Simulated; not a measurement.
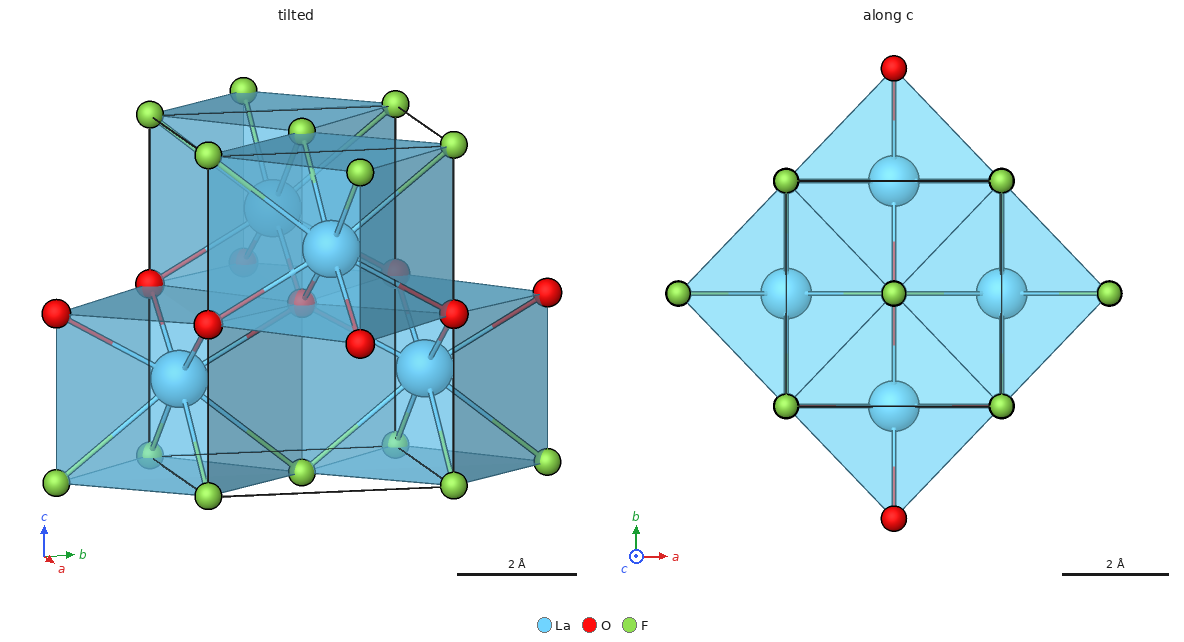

The figure gives a polyhedral picture of the atoms, viewed slightly off an axis and along the c axis. The outline marks the conventional unit cell. Some atoms of the next cells are drawn as well.

LaOF, space group Pmmn (No. 59), a = 4.077 Å, b = 4.258 Å, c = 5.825 Å, α = 90.00°, β = 90.00°, γ = 90.00°. The starting point was a structure based on an entry of the Crystallography Open Database. The cell was then strained or its atoms displaced on purpose. A calculation with the program used it as input.

This one geometry was computed with an electronic-structure code (DFT, plane waves, PAW) at three levels of theory: r2SCAN, PBE and HSE06. It was relaxed with r2SCAN and then strained.

**Which level gives the highest pressure at this volume, and what does that say about its equilibrium volume?**

Highest: PBE (-2.8 GPa), which points to the largest equilibrium volume. Lowest, with the smallest volume: r2SCAN (-4.5 GPa) and HSE06 (-5.0 GPa). Levels within 0.5 GPa of each other can't be told apart.

**How does the band gap change with the level of theory?**

PBE: a gap of 4.54 eV, indirect; r2SCAN: a gap of 5.01 eV, indirect; HSE06: a gap of 6.30 eV, indirect.

**Collect the results in a table.**

| level | cutoff (eV) | k-mesh of the run's cell | gap (eV) | pressure (GPa) |
| --- | --- | --- | --- | --- |
| r2SCAN | 500 | 6×6×4 | 5.01 | -4.5 |
| PBE | 420 | 6×6×4 | 4.54 | -2.8 |
| HSE06 | 420 | 4×4×4 | 6.30 | -5.0 |

Gaps are taken on the k-mesh, the band path or extra points of each run.

Wall time of the runs with 6 atoms in the input: PBE single point, 6.1 s; r2SCAN single point, 16 s; HSE06 single point, 4.7 min. They ran on 4 threads of Intel Xeon at 2.5 GHz (Skylake/Cascade Lake). Launch command: `dft run input.yaml --threads 4 --pin off --max-ram 4608MiB --backend cpu --events-out ev --progress --plain --runs-dir out`. Each time covers all that its run computed. The hosts were shared, so the times are rough. The program was a development build.
